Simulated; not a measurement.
Given this structure:

```
Cd Te
1.0
     6.24975    0.00000    0.00000
     0.00000    6.24975    0.00000
     0.00000    0.00000    6.24975
Cd Te
4 4
Direct
  0.00000 0.00000 0.00000
  0.00000 0.50000 0.50000
  0.50000 0.00000 0.50000
  0.50000 0.50000 0.00000
  0.25000 0.25000 0.25000
  0.25000 0.75000 0.75000
  0.75000 0.25000 0.75000
  0.75000 0.75000 0.25000
```

> What would you see if this were drawn?

The formula is CdTe. Space group F-43m (No. 216), lattice face-centred cubic. Type of structure: zinc blende (sphalerite type). Cell content 4 Cd, 4 Te; Z = 4. The polyhedra are CdTe4 tetrahedra; they share corners. About every Cd there are four Te in a tetrahedral arrangement at 2.71 Å. The Te atoms are each bonded to four Cd in a tetrahedral arrangement at 2.71 Å. The bonds build a three-dimensional framework.

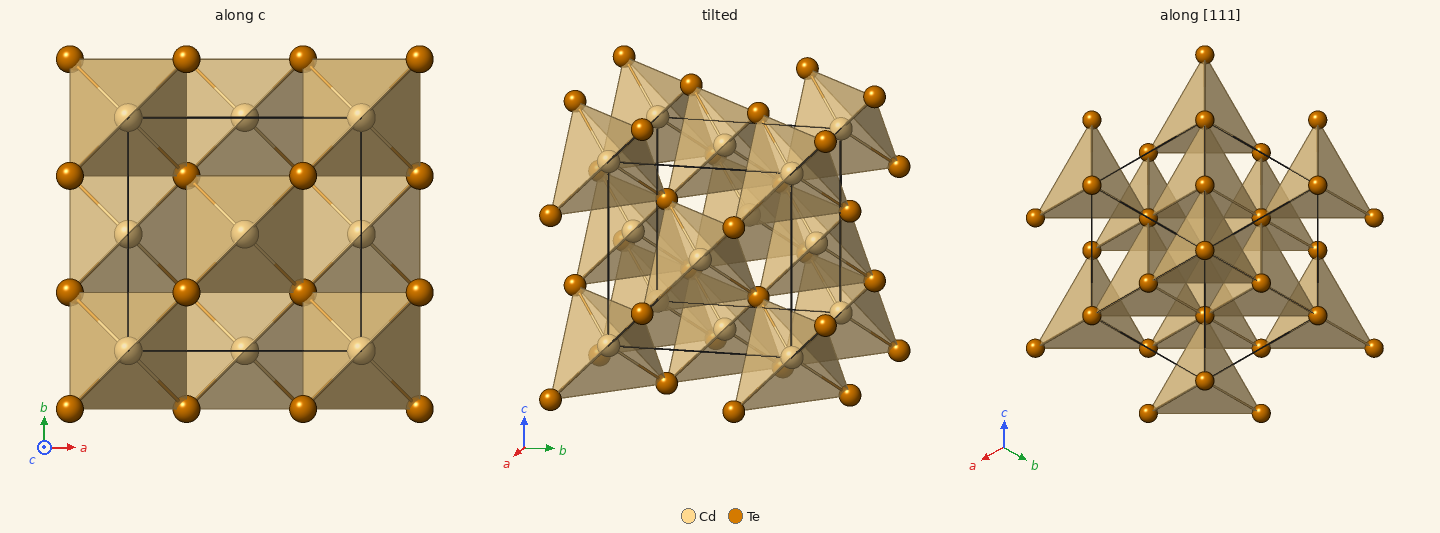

Structure drawing (polyhedral), viewed along the c axis, slightly off an axis and along [111]. The lines enclose the conventional unit cell; boundary atoms appear with their images. A few atoms beyond the faces are included.

The model was built from a structure as deposited in the Crystallography Open Database. The cell was then strained or its atoms displaced on purpose. It went into a calculation with the program.

At this level of theory the run's own cell isn't at rest (compressed, at 8 GPa), so its distances can differ from those at equilibrium, the more so the softer the solid.

Cost: the r2SCAN single point behind this (2 atoms in its input) needed 9.4 s on one thread of AMD EPYC 7R43 (Zen 3), with a peak memory of 0.6 GiB. The command was `dft run input.yaml --threads 1 --pin off --max-ram 2560MiB --backend cpu --events-out ev --progress --plain --runs-dir out`. The host was shared, so the time is rough. The program was a development build.
